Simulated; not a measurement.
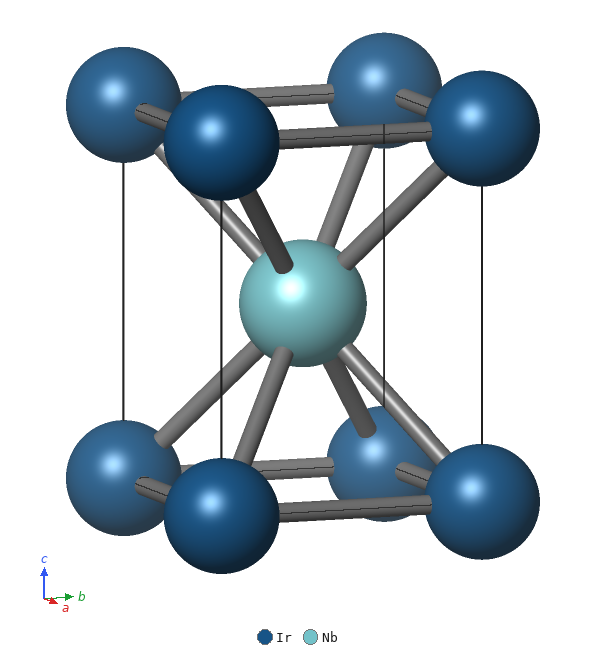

View slightly off an axis, drawn as a ball-and-stick model. The simulation cell is drawn as a box.

```xyz
2
Lattice="2.8154 0.0000 0.0000 0.0000 2.8154 0.0000 0.0000 0.0000 3.8188" Properties=species:S:1:pos:R:3 pbc="T T T"
Ir    0.0000    0.0000    0.0000
Nb    1.4077    1.4077    1.9094
```

Electronic-structure method: DFT, PAW plane waves, LDA. Parameters: a basis cut at 420 eV, a 10×10×8 sampling of the Brillouin zone, Fermi-Dirac smearing of 0.025 eV, spinor wavefunctions.

### Give the Bader charge of each element.

Nb +1.08 e; Ir -1.08 e.

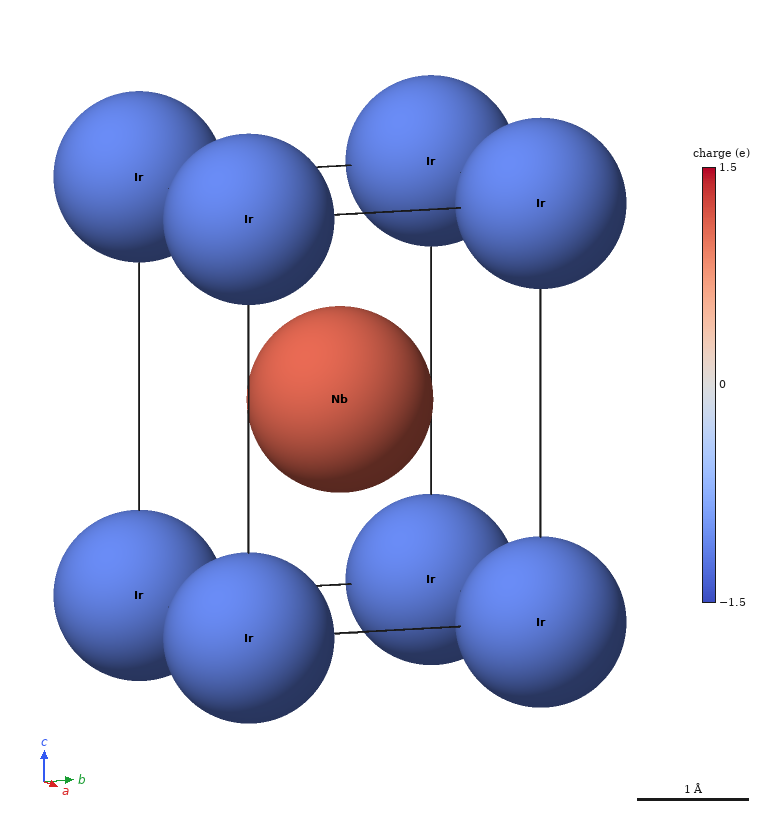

The atoms coloured by those charges.

The model is a structure as deposited in the Crystallography Open Database, scaled to 96.6 % of the listed volume; its atoms and cell weren't optimised. The program was used for an electronic-structure calculation on it.

Run time: the run behind this (2 atoms in its input) took 31 s of wall time on 2 threads (processor not recorded). The program was a development build.
